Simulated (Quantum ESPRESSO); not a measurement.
**C: single-point calculation (part 2 of 3)**

C (P6₃/mmc, 4 atoms in the cell); Kohn-Sham DFT of a periodic cell, r2SCAN-X, SG15 PBE 1.2, no spin polarisation (Quantum ESPRESSO 7.5); cutoff 1197.3 eV, 4×4×2 k-mesh, fixed occupations. The structure derives from an entry of the Crystallography Open Database.

Geometry of the input (Å; fractional positions):
```
2.5221  0.0000  0.0000
-1.2611  2.1842  0.0000
0.0000  0.0000  4.1186
C  0.6667  0.3333  0.9375
C  0.3333  0.6667  0.4375
C  0.6667  0.3333  0.5625
C  0.3333  0.6667  0.0625
```

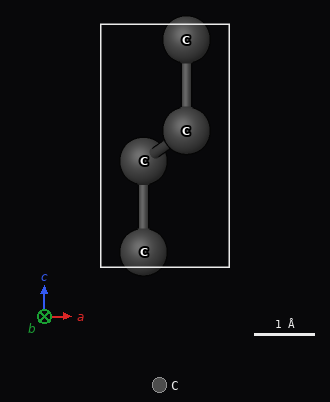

The structure as given in the input (ball-and-stick view of the cell of the calculation, along the b axis).

## Output, continued
```
          k =-0.8393 0.0000 0.0000 (  2135 PWs)   bands (ev):

   -18.0113 -13.5093 -12.9244  -9.2981  -8.9042  -8.5069  -5.6167  -5.4205
     6.8332  10.6673  10.6847  11.1715

          k =-0.8393 0.0000-0.5139 (  2150 PWs)   bands (ev):

   -16.4535 -16.4493 -11.4372 -11.4346  -7.7925  -7.7893  -4.9582  -4.9529
     8.6719   8.6761  11.1598  11.1673

          k =-0.8393-1.4536 0.0000 (  2156 PWs)   bands (ev):

   -17.4839 -15.0126 -12.3355 -10.3179  -9.2751  -6.8669  -5.8067  -3.6587
     6.0279   9.2160   9.5040  10.4070

          k =-0.8393-1.4536-0.5139 (  2144 PWs)   bands (ev):

   -16.0007 -15.9962 -13.0476 -13.0461  -5.5239  -5.5167  -5.2072  -5.2010
     7.3044   7.3062   8.2766   8.2817

     highest occupied, lowest unoccupied level (ev):    -0.7822    5.5610

!    total energy              =     -58.03102701 Ry
     estimated scf accuracy    <       0.00013678 Ry

     convergence has been achieved in   4 iterations

     Using ACE for calculation of exact exchange

     EXX grid:     5979 G-vectors     FFT dimensions: (  24,  24,  36)
     ACE projected onto    12 (nbndproj) and applied to    12 (nbnd) bands

     EXX: now go back to refine exchange calculation

     Self-consistent Calculation

     iteration #  1     ecut=    88.00 Ry     beta= 0.50
     Davidson diagonalization with overlap
     ethr =  6.00E-05,  avg # of iterations =  4.6

     total energy              =     -45.45683293 Ry
     estimated scf accuracy    <       0.22442123 Ry

     iteration #  2     ecut=    88.00 Ry     beta= 0.50
     Davidson diagonalization with overlap
     ethr =  1.40E-03,  avg # of iterations =  1.0

     total energy              =     -45.45309213 Ry
     estimated scf accuracy    <       0.03228806 Ry

     iteration #  3     ecut=    88.00 Ry     beta= 0.50
     Davidson diagonalization with overlap
     ethr =  2.02E-04,  avg # of iterations =  1.0

     End of self-consistent calculation

          k = 0.0000 0.0000 0.0000 (  2093 PWs)   bands (ev):

   -13.0143  -6.5841  -3.4236   8.4626   8.4631  11.7056  12.1975  12.1980
    20.2071  20.2074  21.4126  23.0676

          k = 0.0000 0.0000-0.5139 (  2112 PWs)   bands (ev):

   -11.0742 -11.0733   4.3547   4.3563   9.9606   9.9609   9.9617   9.9620
    22.8789  22.8797  22.9145  22.9419

          k = 0.0000 0.4845 0.0000 (  2152 PWs)   bands (ev):

   -11.2935  -4.9896  -2.0388   2.5718   6.2151   6.9627   9.3074  10.1184
    19.9997  23.0277  23.1473  26.1067

          k = 0.0000 0.4845-0.5139 (  2134 PWs)   bands (ev):

    -9.3784  -9.3778   3.4146   3.4154   5.9747   5.9751   7.8093   7.8099
    21.3555  21.3565  25.4051  25.4168

          k = 0.0000-0.9691 0.0000 (  2156 PWs)   bands (ev):

    -7.3010  -4.8753  -1.1620   0.7393   1.5717   4.6827   5.5701   8.6588
    19.4221  23.7829  24.0347  24.2428

          k = 0.0000-0.9691-0.5139 (  2144 PWs)   bands (ev):

    -5.5621  -5.5613  -2.7336  -2.7332   6.3146   6.3151   6.7818   6.7824
    21.0574  21.0583  22.3259  22.3286

          k = 0.4196 0.2423 0.0000 (  2152 PWs)   bands (ev):

   -11.2935  -4.9896  -2.0388   2.5718   6.2152   6.9628   9.3072  10.1188
    19.9991  23.0292  23.1474  26.0721

          k = 0.4196 0.2423-0.5139 (  2134 PWs)   bands (ev):

    -9.3785  -9.3778   3.4145   3.4154   5.9749   5.9750   7.8094   7.8102
    21.3560  21.3575  25.4135  25.4710

          k = 0.4196 0.7268 0.0000 (  2135 PWs)   bands (ev):

    -8.0399  -2.6834  -1.9569   1.3676   1.8449   3.1829   6.0330   6.2831
    19.8321  25.4770  26.4151  26.5731

          k = 0.4196 0.7268-0.5139 (  2150 PWs)   bands (ev):

    -6.2135  -6.2128  -0.4632  -0.4625   3.2090   3.2092   7.0567   7.0573
    23.0812  23.0871  26.7412  26.7482

          k = 0.4196-0.7268 0.0000 (  2135 PWs)   bands (ev):

    -8.0399  -2.6834  -1.9571   1.3677   1.8449   3.1827   6.0331   6.2833
    19.8319  25.4771  26.4094  26.5738

          k = 0.4196-0.7268-0.5139 (  2150 PWs)   bands (ev):

    -6.2134  -6.2127  -0.4632  -0.4626   3.2089   3.2092   7.0567   7.0573
    23.0805  23.0834  26.7377  26.7541

          k = 0.4196-0.2423 0.0000 (  2152 PWs)   bands (ev):

   -11.2934  -4.9897  -2.0386   2.5716   6.2153   6.9620   9.3075  10.1184
    19.9999  23.0285  23.1454  26.2150

          k = 0.4196-0.2423-0.5139 (  2134 PWs)   bands (ev):

    -9.3785  -9.3778   3.4144   3.4152   5.9747   5.9752   7.8093   7.8102
    21.3546  21.3556  25.4165  25.4533

          k =-0.8393-0.4845 0.0000 (  2156 PWs)   bands (ev):

    -7.3010  -4.8754  -1.1619   0.7393   1.5717   4.6830   5.5699   8.6598
    19.4218  23.7813  24.0343  24.2404

          k =-0.8393-0.4845-0.5139 (  2144 PWs)   bands (ev):

    -5.5621  -5.5614  -2.7337  -2.7332   6.3149   6.3157   6.7819   6.7826
    21.0582  21.0617  22.3286  22.3311

          k =-0.8393 0.0000 0.0000 (  2135 PWs)   bands (ev):

    -8.0399  -2.6834  -1.9570   1.3678   1.8450   3.1829   6.0332   6.2833
    19.8319  25.4798  26.4093  26.5754

          k =-0.8393 0.0000-0.5139 (  2150 PWs)   bands (ev):

    -6.2134  -6.2127  -0.4633  -0.4625   3.2090   3.2094   7.0567   7.0573
    23.0795  23.0837  26.7510  26.7531

          k =-0.8393-1.4536 0.0000 (  2156 PWs)   bands (ev):

    -7.3009  -4.8755  -1.1618   0.7392   1.5717   4.6830   5.5699   8.6589
    19.4221  23.7827  24.0347  24.2405

          k =-0.8393-1.4536-0.5139 (  2144 PWs)   bands (ev):

    -5.5620  -5.5613  -2.7339  -2.7333   6.3150   6.3155   6.7819   6.7824
    21.0572  21.0596  22.3264  22.3291

     highest occupied, lowest unoccupied level (ev):    12.1980   19.4218

!    total energy              =     -45.45488599 Ry
     estimated scf accuracy    <       0.00032977 Ry

     convergence has been achieved in   3 iterations

     Using ACE for calculation of exact exchange
     ACE projected onto    12 (nbndproj) and applied to    12 (nbnd) bands

     total energy              =     -45.47918099 Ry
     Harris-Foulkes estimate   =     -45.47920639 Ry
     est. exchange err (dexx)  =       0.02429500 Ry
     - averaged Fock potential =       9.13509021 Ry
     + Fock energy (ACE)       =      -4.52151859 Ry

     scf convergence threshold =          2.4E-03 Ry

     EXX: now go back to refine exchange calculation

     Self-consistent Calculation

     iteration #  1     ecut=    88.00 Ry     beta= 0.50
     Davidson diagonalization with overlap
     ethr =  2.02E-04,  avg # of iterations =  2.0

     total energy              =     -45.48351494 Ry
     estimated scf accuracy    <       0.00371309 Ry

     iteration #  2     ecut=    88.00 Ry     beta= 0.50
     Davidson diagonalization with overlap
     ethr =  2.32E-05,  avg # of iterations =  1.6

     End of self-consistent calculation

          k = 0.0000 0.0000 0.0000 (  2093 PWs)   bands (ev):

   -13.0793  -6.5554  -3.5223   8.5540   8.5542  11.8476  12.3430  12.3433
    20.1368  20.1371  21.3669  23.0858

          k = 0.0000 0.0000-0.5139 (  2112 PWs)   bands (ev):

   -11.1260 -11.1259   4.3780   4.3783  10.0659  10.0661  10.0662  10.0666
    22.8231  22.8234  22.8862  22.9378

          k = 0.0000 0.4845 0.0000 (  2152 PWs)   bands (ev):

   -11.3442  -4.9502  -2.0866   2.5559   6.2595   7.0578   9.3952  10.2278
    19.9171  22.9829  23.0999  25.9962

          k = 0.0000 0.4845-0.5139 (  2134 PWs)   bands (ev):

    -9.4149  -9.4147   3.4752   3.4753   5.9919   5.9920   7.8721   7.8725
    21.2729  21.2732  25.3583  25.3660

          k = 0.0000-0.9691 0.0000 (  2156 PWs)   bands (ev):

    -7.2849  -4.9251  -1.0679   0.7649   1.5355   4.7106   5.5371   8.7560
    19.2995  23.6809  23.9513  24.1752

          k = 0.0000-0.9691-0.5139 (  2144 PWs)   bands (ev):

    -5.5293  -5.5291  -2.7895  -2.7894   6.3624   6.3626   6.8624   6.8625
    20.9562  20.9563  22.2213  22.2216

          k = 0.4196 0.2423 0.0000 (  2152 PWs)   bands (ev):

   -11.3443  -4.9502  -2.0866   2.5560   6.2596   7.0578   9.3951  10.2280
    19.9169  22.9836  23.0999  25.9575

          k = 0.4196 0.2423-0.5139 (  2134 PWs)   bands (ev):

    -9.4149  -9.4147   3.4751   3.4752   5.9920   5.9921   7.8722   7.8727
    21.2727  21.2732  25.3646  25.3875

          k = 0.4196 0.7268 0.0000 (  2135 PWs)   bands (ev):

    -8.0554  -2.6242  -1.8923   1.2842   1.7729   3.2877   6.0502   6.3117
    19.6479  25.4166  26.3997  26.5442

          k = 0.4196 0.7268-0.5139 (  2150 PWs)   bands (ev):

    -6.2116  -6.2114  -0.4242  -0.4241   3.1501   3.1503   7.1307   7.1309
    23.0090  23.0107  26.7116  26.7228

          k = 0.4196-0.7268 0.0000 (  2135 PWs)   bands (ev):

    -8.0553  -2.6243  -1.8923   1.2843   1.7729   3.2876   6.0502   6.3117
    19.6480  25.4166  26.3984  26.5444

          k = 0.4196-0.7268-0.5139 (  2150 PWs)   bands (ev):

    -6.2115  -6.2114  -0.4243  -0.4241   3.1502   3.1502   7.1307   7.1309
    23.0081  23.0097  26.6940  26.7287

          k = 0.4196-0.2423 0.0000 (  2152 PWs)   bands (ev):

   -11.3442  -4.9502  -2.0866   2.5558   6.2596   7.0575   9.3952  10.2279
    19.9171  22.9832  23.0991  26.1920

          k = 0.4196-0.2423-0.5139 (  2134 PWs)   bands (ev):

    -9.4149  -9.4147   3.4752   3.4752   5.9919   5.9920   7.8723   7.8725
    21.2726  21.2728  25.3655  25.3852

          k =-0.8393-0.4845 0.0000 (  2156 PWs)   bands (ev):

    -7.2850  -4.9250  -1.0679   0.7650   1.5355   4.7107   5.5372   8.7562
    19.2993  23.6804  23.9514  24.1744

          k =-0.8393-0.4845-0.5139 (  2144 PWs)   bands (ev):

    -5.5294  -5.5292  -2.7894  -2.7893   6.3625   6.3629   6.8624   6.8625
    20.9562  20.9567  22.2216  22.2226

          k =-0.8393 0.0000 0.0000 (  2135 PWs)   bands (ev):

    -8.0554  -2.6242  -1.8923   1.2843   1.7730   3.2877   6.0502   6.3117
    19.6479  25.4169  26.3983  26.5453

          k =-0.8393 0.0000-0.5139 (  2150 PWs)   bands (ev):

    -6.2116  -6.2115  -0.4242  -0.4241   3.1502   3.1503   7.1307   7.1308
    23.0084  23.0097  26.7211  26.7256

          k =-0.8393-1.4536 0.0000 (  2156 PWs)   bands (ev):

    -7.2849  -4.9252  -1.0679   0.7648   1.5356   4.7107   5.5371   8.7561
    19.2994  23.6806  23.9514  24.1745

          k =-0.8393-1.4536-0.5139 (  2144 PWs)   bands (ev):

    -5.5293  -5.5291  -2.7895  -2.7894   6.3626   6.3628   6.8623   6.8625
    20.9562  20.9564  22.2213  22.2219

     highest occupied, lowest unoccupied level (ev):    12.3433   19.2993

!    total energy              =     -45.48339530 Ry
     estimated scf accuracy    <       0.00055811 Ry

     convergence has been achieved in   2 iterations

     Using ACE for calculation of exact exchange
     ACE projected onto    12 (nbndproj) and applied to    12 (nbnd) bands

     total energy              =     -45.48424766 Ry
     Harris-Foulkes estimate   =     -45.48444498 Ry
     est. exchange err (dexx)  =       0.00085236 Ry
     - averaged Fock potential =       9.02016219 Ry
     + Fock energy (ACE)       =      -4.49949596 Ry

     scf convergence threshold =          8.5E-05 Ry

     EXX: now go back to refine exchange calculation

     Self-consistent Calculation

     iteration #  1     ecut=    88.00 Ry     beta= 0.50
     Davidson diagonalization with overlap
     ethr =  2.32E-05,  avg # of iterations =  1.9

     Threshold (ethr) on eigenvalues was too large:
     Diagonalizing with lowered threshold

     Davidson diagonalization with overlap
     ethr =  8.62E-08,  avg # of iterations =  3.7

     End of self-consistent calculation

          k = 0.0000 0.0000 0.0000 (  2093 PWs)   bands (ev):

   -13.1190  -6.5868  -3.5687   8.5241   8.5242  11.8262  12.3166  12.3168
    20.0824  20.0826  21.3123  23.0493

          k = 0.0000 0.0000-0.5139 (  2112 PWs)   bands (ev):

   -11.1650 -11.1648   4.3433   4.3435  10.0361  10.0363  10.0363  10.0366
    22.7712  22.7713  22.8381  22.8952

          k = 0.0000 0.4845 0.0000 (  2152 PWs)   bands (ev):

   -11.3827  -4.9808  -2.1277   2.5172   6.2248   7.0288   9.3668  10.1982
    19.8774  22.9305  23.0458  25.9396

          k = 0.0000 0.4845-0.5139 (  2134 PWs)   bands (ev):

    -9.4524  -9.4523   3.4450   3.4451   5.9547   5.9549   7.8385   7.8388
    21.2303  21.2304  25.3147  25.3197

          k = 0.0000-0.9691 0.0000 (  2156 PWs)   bands (ev):

    -7.3175  -4.9648  -1.0938   0.7319   1.4939   4.6748   5.4968   8.7259
    19.2623  23.6541  23.9003  24.1281

          k = 0.0000-0.9691-0.5139 (  2144 PWs)   bands (ev):

    -5.5607  -5.5605  -2.8306  -2.8305   6.3280   6.3281   6.8325   6.8326
    20.9193  20.9194  22.1784  22.1784

          k = 0.4196 0.2423 0.0000 (  2152 PWs)   bands (ev):

   -11.3827  -4.9808  -2.1277   2.5172   6.2249   7.0288   9.3668  10.1983
    19.8772  22.9308  23.0457  25.9037

          k = 0.4196 0.2423-0.5139 (  2134 PWs)   bands (ev):

    -9.4525  -9.4523   3.4449   3.4450   5.9548   5.9550   7.8386   7.8389
    21.2302  21.2302  25.3188  25.3281

          k = 0.4196 0.7268 0.0000 (  2135 PWs)   bands (ev):

    -8.0908  -2.6521  -1.9210   1.2383   1.7275   3.2619   6.0135   6.2772
    19.6052  25.3810  26.3433  26.4980

          k = 0.4196 0.7268-0.5139 (  2150 PWs)   bands (ev):

    -6.2459  -6.2457  -0.4557  -0.4555   3.1061   3.1063   7.0997   7.0998
    22.9664  22.9669  26.6542  26.6694

          k = 0.4196-0.7268 0.0000 (  2135 PWs)   bands (ev):

    -8.0908  -2.6521  -1.9210   1.2384   1.7275   3.2619   6.0134   6.2772
    19.6053  25.3810  26.3430  26.4981

          k = 0.4196-0.7268-0.5139 (  2150 PWs)   bands (ev):

    -6.2459  -6.2457  -0.4557  -0.4555   3.1061   3.1062   7.0997   7.0998
    22.9659  22.9666  26.6173  26.6759

          k = 0.4196-0.2423 0.0000 (  2152 PWs)   bands (ev):

   -11.3827  -4.9808  -2.1277   2.5171   6.2249   7.0286   9.3669  10.1982
    19.8774  22.9306  23.0456  26.1435

          k = 0.4196-0.2423-0.5139 (  2134 PWs)   bands (ev):

    -9.4524  -9.4523   3.4449   3.4451   5.9548   5.9548   7.8386   7.8388
    21.2302  21.2303  25.3192  25.3320

          k =-0.8393-0.4845 0.0000 (  2156 PWs)   bands (ev):

    -7.3175  -4.9648  -1.0938   0.7320   1.4939   4.6749   5.4968   8.7261
    19.2622  23.6539  23.9004  24.1278

          k =-0.8393-0.4845-0.5139 (  2144 PWs)   bands (ev):

    -5.5607  -5.5605  -2.8306  -2.8304   6.3280   6.3282   6.8325   6.8326
    20.9193  20.9194  22.1784  22.1786

          k =-0.8393 0.0000 0.0000 (  2135 PWs)   bands (ev):

    -8.0908  -2.6521  -1.9210   1.2383   1.7275   3.2619   6.0134   6.2772
    19.6052  25.3811  26.3430  26.4985

          k =-0.8393 0.0000-0.5139 (  2150 PWs)   bands (ev):

    -6.2459  -6.2457  -0.4557  -0.4555   3.1061   3.1062   7.0997   7.0998
    22.9661  22.9666  26.6646  26.6719

          k =-0.8393-1.4536 0.0000 (  2156 PWs)   bands (ev):

    -7.3174  -4.9649  -1.0938   0.7318   1.4940   4.6749   5.4968   8.7261
    19.2622  23.6540  23.9003  24.1279

          k =-0.8393-1.4536-0.5139 (  2144 PWs)   bands (ev):

    -5.5607  -5.5605  -2.8306  -2.8305   6.3281   6.3282   6.8325   6.8326
    20.9193  20.9195  22.1784  22.1786

     highest occupied, lowest unoccupied level (ev):    12.3168   19.2622

!    total energy              =     -45.48430220 Ry
     estimated scf accuracy    <       0.00001411 Ry

     convergence has been achieved in   1 iterations

     Using ACE for calculation of exact exchange
     ACE projected onto    12 (nbndproj) and applied to    12 (nbnd) bands

     total energy              =     -45.48431476 Ry
     Harris-Foulkes estimate   =     -45.48432109 Ry
     est. exchange err (dexx)  =       0.00001256 Ry
     - averaged Fock potential =       8.99658070 Ry
     + Fock energy (ACE)       =      -4.49709731 Ry

     scf convergence threshold =          1.3E-06 Ry

     EXX: now go back to refine exchange calculation

     Self-consistent Calculation
```

Timing: the r2SCAN-X single point behind this (4 atoms in its input) took 3.2 min of wall time on 2 MPI ranks of Arm Neoverse V1. The host was shared with other jobs.
